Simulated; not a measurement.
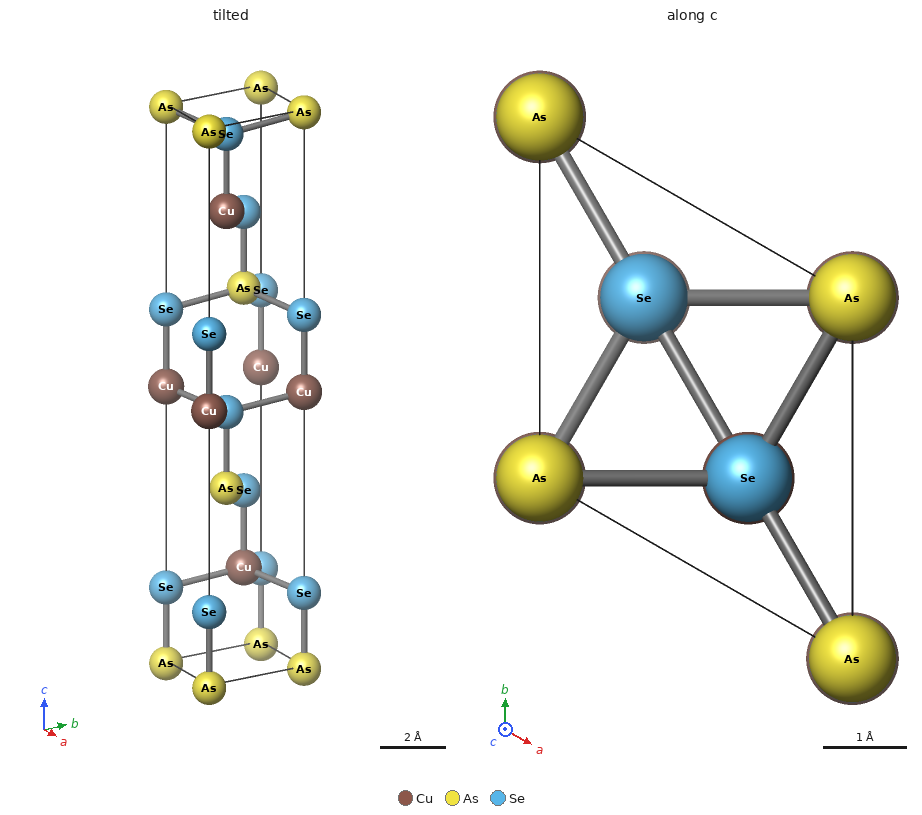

Ball-and-stick drawing of the structure, looking slightly off an axis and along the c axis. The lines enclose the conventional unit cell; boundary atoms appear with their images. Cell: a = 4.39 Å, b = 4.39 Å, c = 17.62 Å, α = 90.00°, β = 90.00°, γ = 120.00°.

The structure was taken from a structure listed in the Materials Project. Earlier steps of the study may have refined or changed the cell and positions. It went into a calculation with the program.

> Notes on the structure:

The stoichiometry is CuAsSe2. It takes space group R3m (No. 160) on a rhombohedral (trigonal R) lattice. The cell has 12 atoms, namely 3 Cu, 3 As, 6 Se. The coordination shell of Cu holds four Se in a distorted tetrahedral arrangement at about 2.4 to 2.6 Å. Each As atom has four Se in a distorted tetrahedral arrangement at about 2.4 to 2.6 Å around it. Se takes two kinds of site: 3a with three Cu and one As in a distorted tetrahedral arrangement (about 2.6 Å to Cu, 2.4 Å to As); 3a with three As and one Cu in a distorted tetrahedral arrangement (about 2.6 Å to As, 2.4 Å to Cu). The bonds build a three-dimensional framework.

The calculation: DFT PBE, scalar-relativistic, plane waves, PAW, with wavefunction cutoff 420 eV, k-points about 0.19 Å⁻¹ apart, Gaussian smearing of 0.02 eV, no spin polarisation.

> Metal or not?

A semiconductor at this level, with a gap of 0.33 eV, indirect.

> List the Bader charges.

Cu +0.38 e; As +0.47 e; Se -0.49 to -0.36 e.

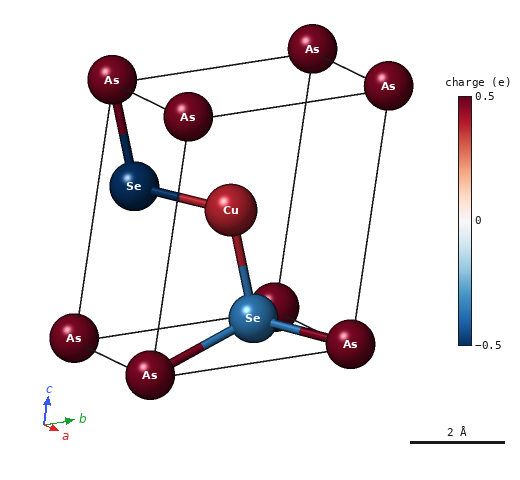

The atoms coloured by those charges. The run's cell of 4 atoms is drawn in a reduced setting, so axes and origin can differ from the first picture.

> Is the structure in equilibrium?

Yes. All forces vanish to within 0.01 eV/Å. The pressure is 0.0 GPa, close to zero.

Time and hardware: the PBE single point behind this (4 atoms in its input) needed 2 min (wall time) on one thread (processor not recorded). Launch command: `dft run input.yaml --threads 1 --pin off --max-ram 2560MiB --backend cpu --events-out ev --progress --plain --runs-dir out`. The program was a development build.
